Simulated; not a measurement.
**Run report: Al, geometry relaxation (part 2 of 3)**

Al (slab, 36 atoms in the cell); DFT PBE+D3(BJ), scalar-relativistic, plane waves, PAW, no spin polarisation; cutoff 420 eV, 3×3×1 k-mesh, Gaussian smearing of 0.1 eV. The structure derives from an entry of the Crystallography Open Database. The input holds or restrains some coordinates. It belongs to a series of runs on one base structure; here: clean slab, lower planes held.

## What the program printed, continued
```
SCF iter   1: F=—  HF=-19350.637050 eV  |F-HF|=—  |Δ(HF+E_count)|=         —  Δρ=2.74e-4  dr2=6.03e-3  ethr=2.02e-4  p=0.016 e·Å  D=1.87e-3 V/Å  ΔV_dip=-0.04 eV  dr2_dipole=1.52e-3  V_vac-E_F(+/−)=4.33/4.37 eV  ⟨swp⟩=2.0  Hψ=507  notcnv=0  defer=80
efield: sawtooth ramp at fractional position 0.9800 (handed on by an earlier solve), width 0.0400; the density the first Hamiltonian is built on has a dipole p = 0.016 e·Å; the dipole correction subtracts the counter field D = 1.87e-3 V/Å, which shifts the + side's vacuum level by -0.04 eV against the − side's; the planar-averaged density in the ramp window peaks in size at 1.6e-7 e/Å³
preconditioner: auto → LDOS  [insulator: Δε(μ)=0.231 eV  Ē_g=6.141 eV  σ=0.100 eV  W_gap=0.87  n_scr=144 (ndim 8)  ℏωp=9.7 eV  f_vac=0.489  D(μ)=7.79/eV (n_scr^D=26)  ε∞_Penn≈3.5  β→1.0]
SCF iter   2: F=—  HF=-19350.636677 eV  |F-HF|=—  |Δ(HF+E_count)|=   3.73e-4  Δρ=1.56e-4  dr2=4.06e-3  ethr=5.58e-6  p=0.025 e·Å  D=2.92e-3 V/Å  ΔV_dip=-0.06 eV  dr2_dipole=1.53e-3  V_vac-E_F(+/−)=4.33/4.39 eV  ⟨swp⟩=2.3  Hψ=510  notcnv=0  defer=80
SCF iter   3: F=—  HF=-19350.636152 eV  |F-HF|=—  |Δ(HF+E_count)|=   5.25e-4  Δρ=4.18e-5  dr2=2.86e-4  ethr=3.76e-6  p=0.011 e·Å  D=1.33e-3 V/Å  ΔV_dip=-0.03 eV  dr2_dipole=1.23e-4  V_vac-E_F(+/−)=4.35/4.38 eV  ⟨swp⟩=2.7  Hψ=306  notcnv=0  defer=80
SCF iter   4: F=—  HF=-19350.636133 eV  |F-HF|=—  |Δ(HF+E_count)|=   1.87e-5  Δρ=8.52e-6  dr2=6.81e-6  ethr=2.65e-7  p=0.013 e·Å  D=1.53e-3 V/Å  ΔV_dip=-0.03 eV  dr2_dipole=1.70e-7  V_vac-E_F(+/−)=4.35/4.38 eV  ⟨swp⟩=2.3  Hψ=351  notcnv=0  defer=80
SCF iter   5: F=—  HF=-19350.637687 eV  |F-HF|=—  |Δ(HF+E_count)|=   1.55e-3  Δρ=2.92e-6  dr2=8.93e-7  ethr=6.30e-9  p=0.013 e·Å  D=1.51e-3 V/Å  ΔV_dip=-0.03 eV  dr2_dipole=4.71e-7  V_vac-E_F(+/−)=4.35/4.38 eV  ⟨swp⟩=3.0  Hψ=426  notcnv=0  defer=80
SCF iter   6: F=-19350.637687 eV  HF=-19350.637687 eV  |F-HF|=3.50e-8  |Δ(HF+E_count)|=   3.16e-7  Δρ=8.33e-7  dr2=2.41e-8  ethr=9.26e-11  p=0.013 e·Å  D=1.52e-3 V/Å  ΔV_dip=-0.03 eV  dr2_dipole=4.27e-9  V_vac-E_F(+/−)=4.35/4.38 eV  ⟨swp⟩=20.0  Hψ=2702  notcnv=0
the search or the solves at the SCF's close seem to have found levels that the self-consistency loop had missed (the run counts 1). By its estimate they hold under 1e-12 electrons; where the run keeps them, the occupations were computed again with them
SCF 4 converged in 6 iterations: F = -19350.637687 eV  dr2 = 2.41e-8
relax step   4: F+E_penalty+E_count = -19350.63768744 eV  Δ(F+E_penalty+E_count) = -2.419e-3 eV  max|allowed force component| = 3.118e-2 eV/Å  Δτ_max = 0.0274 Å  (6 SCF iters, accepted)
SCF iter   1: F=—  HF=-19350.637683 eV  |F-HF|=—  |Δ(HF+E_count)|=         —  Δρ=1.44e-4  dr2=2.23e-3  ethr=1.38e-5  p=0.013 e·Å  D=1.52e-3 V/Å  ΔV_dip=-0.03 eV  dr2_dipole=5.72e-4  V_vac-E_F(+/−)=4.34/4.38 eV  ⟨swp⟩=2.0  Hψ=526  notcnv=0  defer=80
efield: sawtooth ramp at fractional position 0.9800 (handed on by an earlier solve), width 0.0400; the density the first Hamiltonian is built on has a dipole p = 0.013 e·Å; the dipole correction subtracts the counter field D = 1.52e-3 V/Å, which shifts the + side's vacuum level by -0.03 eV against the − side's; the planar-averaged density in the ramp window peaks in size at 2.0e-7 e/Å³
preconditioner: auto → LDOS  [insulator: Δε(μ)=0.240 eV  Ē_g=6.133 eV  σ=0.100 eV  W_gap=0.87  n_scr=144 (ndim 8)  ℏωp=9.7 eV  f_vac=0.487  D(μ)=7.04/eV (n_scr^D=18)  ε∞_Penn≈3.5  β→1.0]
SCF iter   2: F=—  HF=-19350.637583 eV  |F-HF|=—  |Δ(HF+E_count)|=   9.95e-5  Δρ=7.92e-5  dr2=1.45e-3  ethr=2.07e-6  p=0.008 e·Å  D=8.66e-4 V/Å  ΔV_dip=-0.02 eV  dr2_dipole=5.79e-4  V_vac-E_F(+/−)=4.35/4.37 eV  ⟨swp⟩=2.3  Hψ=441  notcnv=0  defer=80
SCF iter   3: F=—  HF=-19350.637439 eV  |F-HF|=—  |Δ(HF+E_count)|=   1.44e-4  Δρ=2.48e-5  dr2=1.27e-4  ethr=1.35e-6  p=0.016 e·Å  D=1.79e-3 V/Å  ΔV_dip=-0.04 eV  dr2_dipole=6.29e-5  V_vac-E_F(+/−)=4.33/4.37 eV  ⟨swp⟩=2.3  Hψ=298  notcnv=0  defer=80
SCF iter   4: F=—  HF=-19350.637424 eV  |F-HF|=—  |Δ(HF+E_count)|=   1.53e-5  Δρ=4.96e-6  dr2=2.67e-6  ethr=1.17e-7  p=0.014 e·Å  D=1.61e-3 V/Å  ΔV_dip=-0.04 eV  dr2_dipole=8.26e-10  V_vac-E_F(+/−)=4.34/4.37 eV  ⟨swp⟩=2.0  Hψ=325  notcnv=0  defer=80
SCF iter   5: F=—  HF=-19350.639025 eV  |F-HF|=—  |Δ(HF+E_count)|=   1.60e-3  Δρ=2.49e-6  dr2=6.65e-7  ethr=2.47e-9  p=0.014 e·Å  D=1.62e-3 V/Å  ΔV_dip=-0.04 eV  dr2_dipole=2.77e-7  V_vac-E_F(+/−)=4.34/4.37 eV  ⟨swp⟩=3.3  Hψ=454  notcnv=0  defer=80
SCF iter   6: F=-19350.639025 eV  HF=-19350.639025 eV  |F-HF|=3.64e-8  |Δ(HF+E_count)|=   9.80e-8  Δρ=9.94e-7  dr2=1.53e-8  ethr=9.26e-11  p=0.014 e·Å  D=1.62e-3 V/Å  ΔV_dip=-0.04 eV  dr2_dipole=3.43e-9  V_vac-E_F(+/−)=4.34/4.37 eV  ⟨swp⟩=20.7  Hψ=2461  notcnv=0
SCF 5 converged in 6 iterations: F = -19350.639025 eV  dr2 = 1.53e-8
relax step   5: F+E_penalty+E_count = -19350.63902472 eV  Δ(F+E_penalty+E_count) = -1.337e-3 eV  max|allowed force component| = 6.567e-3 eV/Å  Δτ_max = 0.0125 Å  (6 SCF iters, accepted)
```

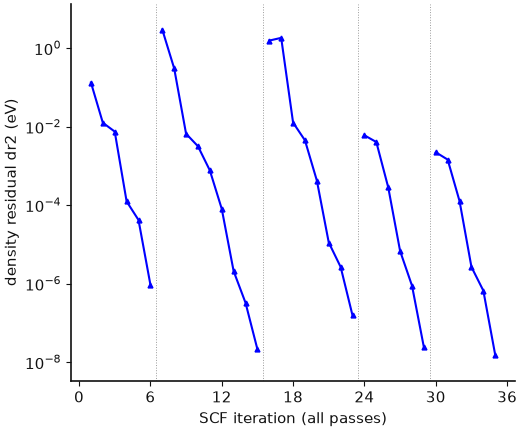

Fig. 1: Convergence of the self-consistent field: density residual dr2 against the SCF iteration. The dotted lines part the SCF passes of the relaxation: geometry steps, rejected trials and re-solves on a re-selected basis. The 5 passes take 6 to 9 iterations each, 35 in all.

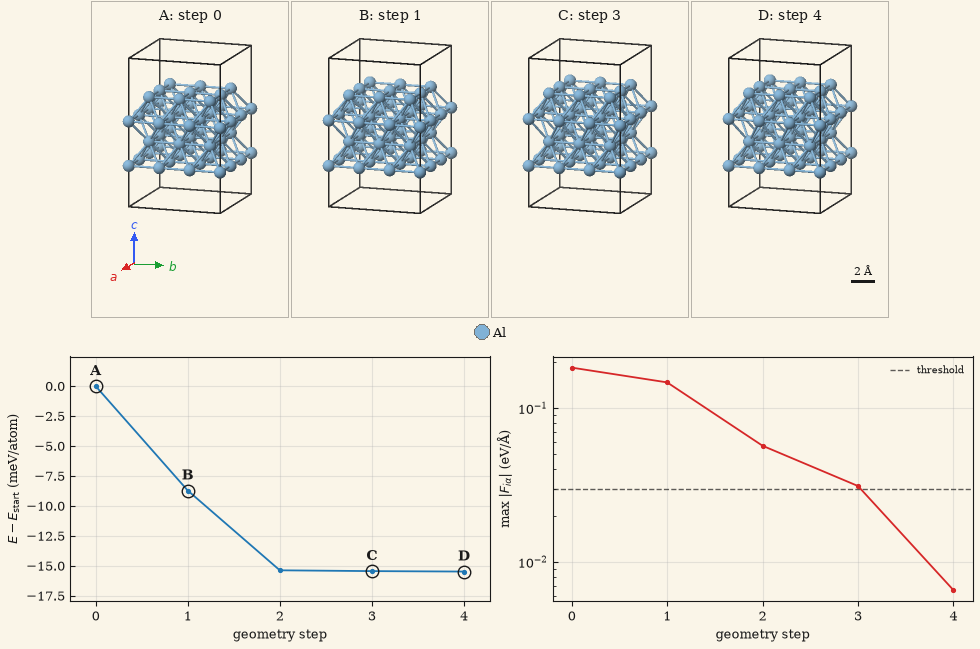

Fig. 2: Frames of the restrained relaxation (ball-and-stick view of the cell of the calculation, with the vacuum cut short (origin shifted), seen slightly off an axis) above the curves, on which the letters mark them (the first geometry is step 0 here and step 1 in the log).

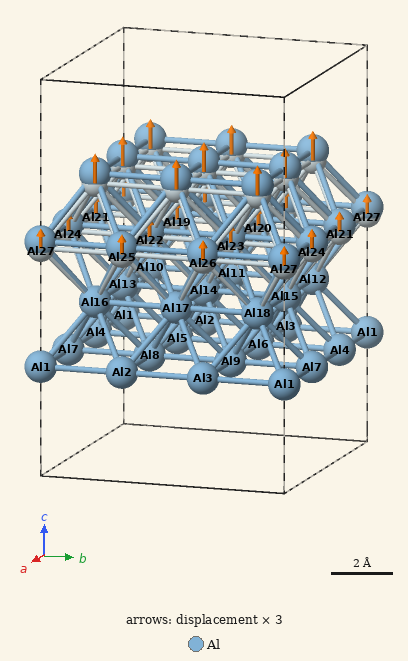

Fig. 3: Start (faint) and end (solid) with the displacements as orange arrows, magnified 3 times (ball-and-stick view of the cell of the calculation, with the vacuum cut short (origin shifted), seen slightly off an axis). After 4 geometry steps the energy has fallen by 15.5 meV per atom. The largest force component left free by the constraints goes from 0.18 to 0.0066 eV/Å. The largest moves, 0.33 Å, are those of 9 atoms (Al28, Al29, Al30, Al31 and others). The lattice vectors keep their values. Distances before and after: Al10–Al19 2.816 → 2.978 Å, Al19–Al28 2.816 → 2.895 Å. (Atoms are counted from 1 in the order of the input.)

```
WARN: The output density's exchange-correlation potential varies sharply where the density is thin. Do not read a vacuum level from v_tot or v_xc, or from such a field of the output density. On a cell that repeats whose density bears no net charge and no dipole along the vacuum's axis use v_es (v_loc + v_h of the components); under efield.dipole_correction with no amplitude use v_es + v_field, which holds any external_charges[].barrier, or the levels of the report's work_function block, which leave it out; under a non-zero efield.amplitude the vacuum is tilted and has no level; on a cell that repeats and bears such a dipole with no correction it is tilted too, and efield.dipole_correction with no amplitude gives each side of its ramp a level where efield: is served; in a cell that repeats whose density bears a net charge (total_charge, or a fill off its count) it is curved and has none; of a slab under crystal.periodic whose density bears no net charge use v_es, which has a level on each side, short of where the two are joined; of another it falls or rises all the way out and has none; of a slab beside external_charges read slab_vacuum_level instead, which it has where they leave it neutral. The grid or the basis barely resolves most such structure, and the values can differ between equally converged runs; as a rule a tighter scf.convergence.dr2_threshold does not remove it. Where the density itself ripples (under the LDA too) a higher basis.ecutwfc lessens it. The files hold the spikes' plane waves up to the density's cutoff. Files: v_tot_of_output_density and the like, and their columns of v_z.tsv (output.write_potential); v_xc_of_output_density and the like, and their columns of v_comp_z.tsv (output.write_potential_components). Measured: with its Gaussian average of σ = 0.25 Å subtracted twice, the exchange-correlation potential is over 0.1 eV at 9 of the grid points where the equally averaged density (valence and model cores) is under 1e-3 e/Å³, and 0.111 eV at the most among them, at an averaged density of 2.2e-8 e/Å³. The input density's (outcome.potential() and, of a run that writes arrays, v_tot and v_xc) is over 0.1 eV, so measured, at 9 points of its own thin density, 0.142 eV at the most. See output.write_potential in the manual, Limitations
SCF converged after 6 iterations
Free energy (F): -19350.639025 eV
Harris-Foulkes:  -19350.639025 eV  (|F-HF|=3.64e-8)
Internal energy: -19350.603693 eV  (E = F + TS)
E sigma→0 (E₀):  -19350.621359 eV
Entropy (-TS):   -0.035332 eV (-0.981 meV/atom)
Fermi energy:    0.386515 eV
Dipole field:    D = 0.001593 V/Å  (p = 0.013812 e·Å, saw-weighted, corrected)
Work function:   Φ+ = 4.3365 eV   Φ− = 4.3715 eV
Levels:          The Fermi level and band energies are counted from a zero that moves with the ramp; work functions are not
--- Per-component energies (eV) ---
  E_band       = -405.449104
  E_kinetic    = 773.742350
  E_local      = -20176.751593  (includes V_loc(G=0)·N_el)
  E_nonlocal   = 377.741442
  E_hartree    = 9879.041541
  E_xc         = -1404.401549
  E_vxc        = -1007.385758  (∫ρ·V_xc dr)
  E_paw        = -16822.785232  (= ΣΔE_a)
  E_vpaw       = -130.856439  (= ΣTr[D̂ρ^β])
  E_aug_tail   = -0.000074  (compensation charges beyond the density's cutoff)
  E_efield     = 0.000011  (sawtooth field / dipole correction)
  E_vefield    = -0.023830  (∫n·V_field dr)
  E_ewald      = 8031.479320
  E_disp       = -8.669908  (pairwise vdW)
  E_smearing   = -0.035332  (= −TS)
  E_closure    = 0.000000  (closes the sum)
  Σ components = -19350.639025   (vs F -19350.639025, Δ=0.00e0)
--- Forces (eV/Å), atoms counted from 1 ---
  atom   1  Al    -0.00000000    -0.00000000    -0.44272872
  atom   2  Al    -0.00000000    -0.00000000    -0.44272872
  atom   3  Al    -0.00000000    -0.00000000    -0.44272872
  atom   4  Al    -0.00000000    -0.00000000    -0.44272872
  atom   5  Al    -0.00000000    -0.00000000    -0.44272872
  atom   6  Al    -0.00000000    -0.00000000    -0.44272872
  atom   7  Al    -0.00000000     0.00000000    -0.44272872
  atom   8  Al    -0.00000000     0.00000000    -0.44272872
  atom   9  Al    -0.00000000    -0.00000000    -0.44272872
  atom  10  Al    -0.00000000    -0.00000000     0.44731732
  atom  11  Al    -0.00000000     0.00000000     0.44731732
  atom  12  Al    -0.00000000    -0.00000000     0.44731732
  atom  13  Al    -0.00000000     0.00000000     0.44731732
  atom  14  Al    -0.00000000    -0.00000000     0.44731732
  atom  15  Al     0.00000000     0.00000000     0.44731732
  atom  16  Al    -0.00000000    -0.00000000     0.44731732
  atom  17  Al    -0.00000000    -0.00000000     0.44731732
  atom  18  Al    -0.00000000    -0.00000000     0.44731732
  atom  19  Al    -0.00000000     0.00000000    -0.00656665
  atom  20  Al    -0.00000000     0.00000000    -0.00656665
  atom  21  Al    -0.00000000     0.00000000    -0.00656665
  atom  22  Al    -0.00000000     0.00000000    -0.00656665
  atom  23  Al    -0.00000000    -0.00000000    -0.00656665
  atom  24  Al    -0.00000000    -0.00000000    -0.00656665
  atom  25  Al    -0.00000000    -0.00000000    -0.00656665
  atom  26  Al    -0.00000000    -0.00000000    -0.00656665
  atom  27  Al    -0.00000000    -0.00000000    -0.00656665
  atom  28  Al     0.00000000     0.00000000     0.00197440
  atom  29  Al     0.00000000     0.00000000     0.00197440
  atom  30  Al     0.00000000    -0.00000000     0.00197440
  atom  31  Al     0.00000000     0.00000000     0.00197440
  atom  32  Al     0.00000000    -0.00000000     0.00197440
  atom  33  Al     0.00000000     0.00000000     0.00197440
  atom  34  Al     0.00000000     0.00000000     0.00197440
  atom  35  Al     0.00000000     0.00000000     0.00197440
  atom  36  Al     0.00000000    -0.00000000     0.00197440
  max |Σ_I F_I| component: 3.28e-5 eV/Å
--- Band table (eV) ---
  k-point 0: bands = ["-10.2898", "-9.1176", "-8.2380", "-8.2380", "-8.2380", "-8.2380", "-7.0807", "-7.0807", "-7.0807", "-7.0807", "-6.9050", "-6.2177", "-6.2177", "-6.2177", "-6.2177", "-5.0758", "-5.0758", "-5.0758", "-5.0758", "-4.8882", "-4.8882", "-4.8882", "-4.8882", "-4.2631", "-2.9032", "-2.9032", "-2.9032", "-2.9032", "-2.3287", "-2.3287", "-2.3287", "-2.3287", "-2.1860", "-2.1860", "-2.1860", "-2.1860", "-1.9048", "-1.1486", "-1.1486", "-1.1486", "-1.1486", "-0.9630", "-0.9630", "-0.9630", "-0.9630", "-0.3296", "-0.3296", "-0.3296", "-0.3296", "0.0159", "0.0159", "0.0159", "0.0159", "0.0956", "0.0956", "0.0956", "0.0956", "0.5908", "0.5908", "0.5908", "0.5908", "0.9963", "0.9963", "0.9963", "0.9963", "1.3698", "1.6549", "1.6549", "1.6549", "1.6549", "1.9893", "1.9893", "1.9893", "1.9893", "2.2104", "2.2104", "2.2104", "2.2104", "3.3665", "3.3665", "3.3665", "3.3665", "3.6314", "3.6314", "3.6314", "3.6314", "3.6596", "3.7586", "3.7586", "3.7586"]
  k-point 1: bands = ["-10.0604", "-9.3743", "-8.8898", "-8.2086", "-8.0118", "-8.0118", "-7.3358", "-7.3358", "-6.8562", "-6.8562", "-6.6794", "-6.6626", "-6.1852", "-6.1852", "-6.0049", "-5.5183", "-4.6737", "-4.6737", "-4.6658", "-4.6658", "-4.6591", "-4.0382", "-4.0013", "-4.0013", "-3.5470", "-3.5470", "-3.5298", "-3.3671", "-3.3406", "-2.7448", "-2.7448", "-2.1177", "-2.1177", "-1.9682", "-1.9682", "-1.6904", "-1.6455", "-1.6455", "-1.5006", "-1.5006", "-1.4081", "-1.3835", "-1.3835", "-1.3315", "-1.3315", "-1.0500", "-0.9427", "-0.9427", "-0.6830", "-0.3559", "-0.3559", "0.2293", "0.2293", "0.4701", "0.4701", "0.5111", "0.8659", "0.8659", "0.9859", "1.1478", "1.1478", "1.1990", "1.1990", "1.5197", "1.5197", "1.5786", "1.6112", "1.7755", "1.7755", "1.8439", "2.2516", "2.5549", "2.5549", "2.7190", "2.7190", "2.8306", "2.8306", "3.3480", "3.3480", "3.4703", "3.5594", "3.5594", "3.6165", "3.6275", "3.6275", "3.7844", "3.8175", "3.8175", "3.8445", "3.8445"]
```

Time and hardware: a run of the PBE+D3(BJ) relaxation behind this (36 atoms in its input) took 46 s (wall time) on 4 threads of Intel Xeon Platinum 8488C (Sapphire Rapids), with a peak memory of 2.2 GiB. The command was `dft run input.yaml --threads 4 --pin off --max-ram 12288MiB --backend cpu --events-out ev --progress --plain --runs-dir out`. The host was shared, and the program was a development build.
